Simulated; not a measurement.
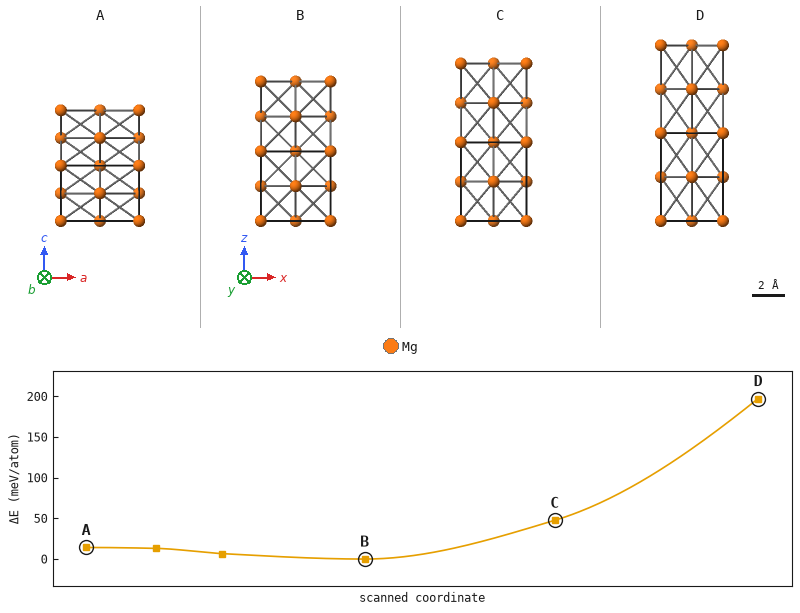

Frames of a one-coordinate scan of solid Mg (Fm-3m). x, y and z are the Cartesian axes of the input. The picture is a ball-and-stick view of the conventional cell (4 times the calculation's cell), repeated 1 × 2 × 2 with one cell outlined, seen along the b axis. Lengths and directions refer to the drawn axes.

These are results of DFT PBEsol, scalar-relativistic, plane waves, PAW, not measurements. (plane-wave cutoff 420 eV; k-point mesh 20 × 20 × 20; occupations gaussian; smearing width 0.15 eV; no spin polarisation). Energies (free energies at the smearing named) are counted from the cell as listed in its source, which wasn't relaxed.

**Which coordinate changes from frame to frame?**

The ratio of the cell's length along z to its lengths across, counted as 1 for the reference, is changed at fixed volume (a tetragonal or Bain path), with the atoms kept at their fractional coordinates. In the frames the relative ratio is 0.707 (A), 1.00 (B), 1.20 (C), 1.414 (D). Of the computed points the lowest is at the relative ratio 1.00, 0.0 meV/atom. At the ends of the scan the energy is 14.2 meV/atom (0.707) and 197.4 meV/atom (1.414). The distortion takes the space group from Fm-3m to I4/mmm, except for Im-3m at 0.707. At the relative ratio 1.414 the cell of the drawing goes a 4.489 → 3.999 Å, b 4.489 → 3.999 Å, c 4.489 → 5.655 Å.

Timing: 6 of the runs behind this (PBEsol single point) needed 4.9 to 12 s of wall time each (median 12 s), on one thread (processor not recorded). The program was a development build.
